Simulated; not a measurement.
## Mending a single-point calculation on Ti$_{2}$O

System: Ti$_{2}$O (slab, 6 atoms in the cell).
Method of the first run: DFT, PBE, plane waves, PAW, PAW set soft_1.

The structure derives from an entry of the Crystallography Open Database. Text and figures count atoms from 1; the logs count them from 0 in places.

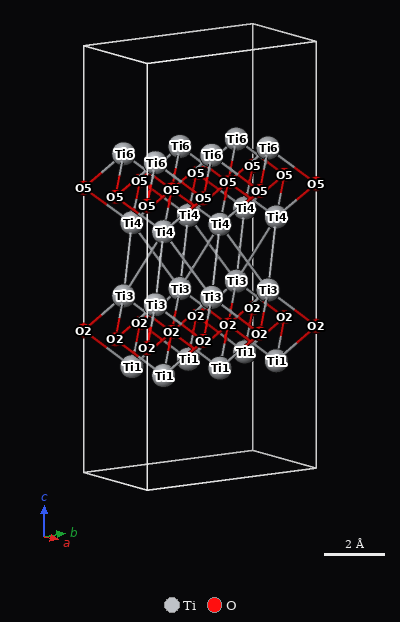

The input geometry (ball-and-stick view of the 2 × 3 repeat of the cell, with the vacuum cut short, seen slightly off an axis; atoms are numbered from 1 in the order of the input).

**The input, the first run**
```yaml
crystal:
  lattice:
    - [2.9788563654, 0.0, 0.0]
    - [-1.4894281827, 2.5797652867, 0.0]
    - [0.0, 0.0, 22.8294032566]
  atoms:
    - { symbol: Ti, position: [0.3333333333, 0.6666666667, 0.1752126394] }
    - { symbol: O, position: [0.0, 0.0, 0.2312502674] }
    - { symbol: Ti, position: [0.6666666667, 0.3333333333, 0.2872878953] }
    - { symbol: Ti, position: [0.3333333333, 0.6666666667, 0.3868265943] }
    - { symbol: O, position: [0.0, 0.0, 0.4408221883] }
    - { symbol: Ti, position: [0.6666666667, 0.3333333333, 0.4962636618] }
basis:
  ecutwfc: 420
kpoints:
  mp_grid: { grid: [9, 9, 1] }
hamiltonian:
  xc: pbe
  pseudopotentials: { kind: paw, paw: { folder: soft_1 } }
scf:
  occupations: { method: fermi_dirac, width: 0.3 }
  n_extra_bands: 0
  max_iter: 60
output:
  forces: true
  eigenvalues: true
efield:
  axis: 3
  dipole_correction: true
  ramp_width: 0.04
```

Launched with:
```bash
dft run input.yaml --threads 2 --pin off --max-ram 6144MiB --backend cpu --events-out ev --progress --plain --runs-dir out
```

Hardware: 2 threads of Arm Neoverse V2, 128 GiB of memory available, shared host.

**Output (the first run)**
```
Error: inconsistent input (scf.n_extra_bands, scf.occupations.method): n_bands = 30 leaves no empty band above the 30 bands per channel that the deck's 60 electrons occupy, and the occupations search for the Fermi level (a smearing at a finite width, or tetrahedra): a level found among occupied bands alone can fill a metal as an insulator; raise scf.n_extra_bands until at least 31 bands are solved (omitted, it auto-derives to 41) (see scf.n_extra_bands in the input reference)
```

> What went wrong, and how is the input to be mended?

A setting was made wrong on purpose: too few bands (`scf.n_extra_bands` and `scf.occupations`). Smearing needs empty bands above the Fermi level. The program refused the input: “inconsistent input (scf.n_extra_bands, scf.occupations.method): n_bands = 30 leaves no empty band above the 30 bands per channel that the deck's 60 electrons occupy, and the occupations search for the Fermi level (a smearing at a finite width, or tetrahedra): a level found among occupied bands alone can fill a metal as an insulator …”

A run of the same system that converges differs from this input as follows (lines with − go, lines with + come):
```diff
-  occupations: { method: fermi_dirac, width: 0.3 }
-  n_extra_bands: 0
-  max_iter: 60
+  occupations: { method: gaussian, width: 0.1 }
```

**Output, shortened to warnings, some set-up lines, iterations and results (the second run)**
```
Basis set: ecut = 420 eV, 3341 PW (Γ), exchange–correlation on 40×40×320 points (8 copies of the dense FFT grid, shifted against one another)
Symmetry: 6 space group operations
k-points: 12 of 81 (time reversal used)
Initial density: superposition of atomic densities (neutral atoms: chi_scale 0, normalization atom)
[...]
SCF iter   1: F=—  HF=-11140.809553 eV  |F-HF|=—  |Δ(HF+E_count)|=         —  Δρ=8.43e-2  dr2=5.56e1  ethr=3.10e-3  p=0.000 e·Å  D=7.70e-7 V/Å  ΔV_dip=-0.00 eV  …
SCF iter   2: F=—  HF=-11137.053189 eV  |F-HF|=—  |Δ(HF+E_count)|=    3.76e0  Δρ=4.55e-2  dr2=1.21e1  ethr=3.10e-3  p=-0.014 e·Å  D=-1.43e-2 V/Å  ΔV_dip=0.33 eV  …
SCF iter   3: F=—  HF=-11136.628766 eV  |F-HF|=—  |Δ(HF+E_count)|=   4.24e-1  Δρ=1.10e-2  dr2=4.39e-1  ethr=3.10e-3  p=-0.004 e·Å  D=-4.63e-3 V/Å  ΔV_dip=0.11 eV  …
SCF iter   4: F=—  HF=-11136.566731 eV  |F-HF|=—  |Δ(HF+E_count)|=   6.20e-2  Δρ=3.19e-3  dr2=2.39e-2  ethr=7.32e-4  p=-0.004 e·Å  D=-3.92e-3 V/Å  ΔV_dip=0.09 eV  …
SCF iter   5: F=—  HF=-11136.570119 eV  |F-HF|=—  |Δ(HF+E_count)|=   3.39e-3  Δρ=1.76e-3  dr2=8.31e-3  ethr=3.99e-5  p=-0.002 e·Å  D=-1.78e-3 V/Å  ΔV_dip=0.04 eV  …
SCF iter   6: F=—  HF=-11136.571375 eV  |F-HF|=—  |Δ(HF+E_count)|=   1.26e-3  Δρ=7.39e-4  dr2=1.58e-3  ethr=1.39e-5  p=-0.001 e·Å  D=-6.93e-4 V/Å  ΔV_dip=0.02 eV  …
SCF iter   7: F=—  HF=-11136.571806 eV  |F-HF|=—  |Δ(HF+E_count)|=   4.32e-4  Δρ=3.31e-4  dr2=3.24e-4  ethr=2.63e-6  p=-0.000 e·Å  D=-1.16e-4 V/Å  ΔV_dip=0.00 eV  …
SCF iter   8: F=—  HF=-11136.571876 eV  |F-HF|=—  |Δ(HF+E_count)|=   6.93e-5  Δρ=9.07e-5  dr2=2.11e-5  ethr=5.40e-7  p=0.000 e·Å  D=1.17e-4 V/Å  ΔV_dip=-0.00 eV  …
SCF iter   9: F=—  HF=-11136.571890 eV  |F-HF|=—  |Δ(HF+E_count)|=   1.40e-5  Δρ=3.53e-5  dr2=3.12e-6  ethr=3.52e-8  p=0.000 e·Å  D=1.21e-4 V/Å  ΔV_dip=-0.00 eV  …
SCF iter  10: F=—  HF=-11136.571893 eV  |F-HF|=—  |Δ(HF+E_count)|=   3.20e-6  Δρ=1.33e-5  dr2=3.73e-7  ethr=5.19e-9  p=0.000 e·Å  D=8.66e-5 V/Å  ΔV_dip=-0.00 eV  …
SCF iter  11: F=—  HF=-11136.571894 eV  |F-HF|=—  |Δ(HF+E_count)|=   6.18e-7  Δρ=6.07e-6  dr2=1.34e-7  ethr=1.67e-10  p=0.000 e·Å  D=6.78e-5 V/Å  ΔV_dip=-0.00 eV  …
SCF iter  12: F=-11136.571894 eV  HF=-11136.571894 eV  |F-HF|=5.87e-9  |Δ(HF+E_count)|=   3.10e-8  Δρ=2.17e-6  dr2=1.53e-8  ethr=1.67e-10  p=0.000 e·Å  D=5.90e-5 V/Å  …
SCF 1 converged in 12 iterations: F = -11136.571894 eV  dr2 = 1.53e-8
SCF converged after 12 iterations
Free energy (F): -11136.571894 eV
Harris-Foulkes:  -11136.571894 eV  (|F-HF|=5.87e-9)
Internal energy: -11136.520514 eV  (E = F + TS)
E sigma→0 (E₀):  -11136.546204 eV
Entropy (-TS):   -0.051379 eV (-8.563 meV/atom)
Fermi energy:    3.727893 eV
Dipole field:    D = 0.000134 V/Å  (p = 0.000130 e·Å, saw-weighted, corrected)
Work function:   Φ+ = 4.7255 eV   Φ− = 4.7285 eV
Levels:          The Fermi level and band energies are counted from a zero that moves with the ramp; work functions are not
--- Per-component energies (eV) ---
  E_band       = -1219.150057
  E_kinetic    = 1459.399360
  E_local      = -60614.625176  (includes V_loc(G=0)·N_el)
  E_nonlocal   = 348.214477
  E_hartree    = 29565.092473
  E_xc         = -606.954514
  E_vxc        = -763.684558  (∫ρ·V_xc dr)
  E_paw        = -4492.809449  (= ΣΔE_a)
  E_vpaw       = -778.642716  (= ΣTr[D̂ρ^β])
  E_aug_tail   = 0.001200  (compensation charges beyond the density's cutoff)
  E_efield     = 0.000000  (sawtooth field / dipole correction)
  E_vefield    = -0.000108  (∫n·V_field dr)
  E_ewald      = 23205.161114
  E_smearing   = -0.051379  (= −TS)
  E_closure    = -0.000000  (closes the sum)
  Σ components = -11136.571894   (vs F -11136.571894, Δ=0.00e0)
--- Forces (eV/Å), atoms counted from 1 ---
  atom   1  Ti     0.00000000     0.00000000     0.15161213
  atom   2  O      0.00000000    -0.00000000     0.20050601
  atom   3  Ti    -0.00000000     0.00000000    -0.35124638
  atom   4  Ti     0.00000000    -0.00000000    -0.01286967
  atom   5  O      0.00000000     0.00000000     0.00630498
  atom   6  Ti     0.00000000    -0.00000000     0.00568527
  max |Σ_I F_I| component: 7.66e-6 eV/Å
```

**The two runs side by side**

| quantity | the first run | the second run |
| --- | --- | --- |
| outcome | refused | converged |
| free energy per atom (eV) | – | −1856.0953 |
| gap on the mesh (eV) | – | 0.00 |
| work function (eV) | – | 4.73 |
| largest force (eV/Å) | – | 0.351 |
| SCF iterations | – | 12 |
| irreducible k-points | – | 12 |
| plane waves at Γ | – | 3341 |
